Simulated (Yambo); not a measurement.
System: rocksalt CaSe, space group Fm-3m, 2 atoms in the primitive cell; cubic a = 5.912 Å. Starting point: PBEsol, PseudoDojo 0.4 SR PBEsol stringent, no spin polarisation, no spin-orbit coupling, 4×4×4 k mesh, 1415 eV cutoff, fixed occupations (Yambo 5.3.0). Many-body step: G0W0 with frequency dependence of W plasmon pole, bands in the response 137, bands in the self-energy 137, cutoff of the response matrix 12 Ry and cutoff of exchange and Vxc 104 Ry.

In PBEsol the smallest gap over these k points is 1.94 eV, with direct gaps of 2.88 eV at X and 3.19 eV at Γ.

Question: What does G0W0 give?

Answer: Over the k points that were corrected, the smallest gap goes from 1.94 eV in PBEsol (Γ to X) to 3.34 eV in G0W0 (Γ to X), a change of +1.40 eV (+72 %). Counted from the valence top, the lowest empty level moves by +1.40 eV at X and +1.06 eV at Γ: a spread of 0.34 eV on a mean of 1.23 eV, so one scissor shift describes this level only roughly. Only one empty level a point was corrected, so a higher one could drop under them. The top filled level also moves against the valence top, by −0.15 eV at X. The quasiparticle weight (renormalisation factor) lies between 0.80 and 0.82 for the top filled and first empty levels.

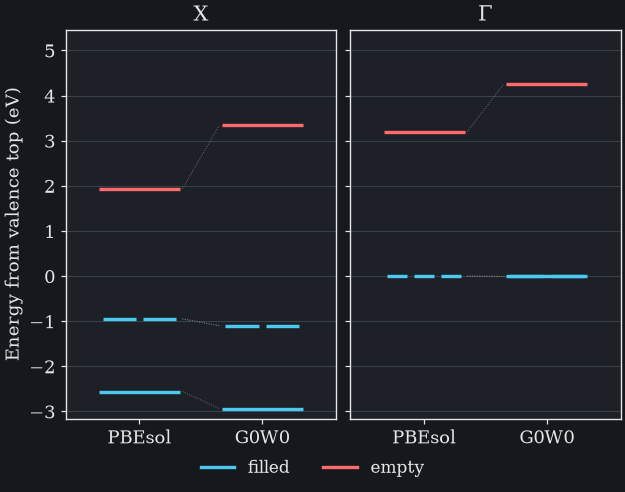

Levels at X and Γ in PBEsol and in G0W0, each set counted from its own valence top. Only the states that were corrected are drawn, so degenerate partners can be missing.

| k point | PBEsol direct gap (eV) | G0W0 direct gap (eV) |
| --- | --- | --- |
| X | 2.88 | 4.44 |
| Γ | 3.19 | 4.26 |

The k mesh is coarse (spacing up to 0.46 Å⁻¹), so the values aren't converged. Spin-orbit coupling is left out, which matters for Se. Bands, cutoffs and mesh are finite, so these values aren't at the basis limit.

Time and hardware: the Yambo run behind this (2 atoms in its input) took 10 min of wall time on one thread of Arm Neoverse V2. The host was shared with other jobs, which can slow a run. The ground-state run before it isn't counted.
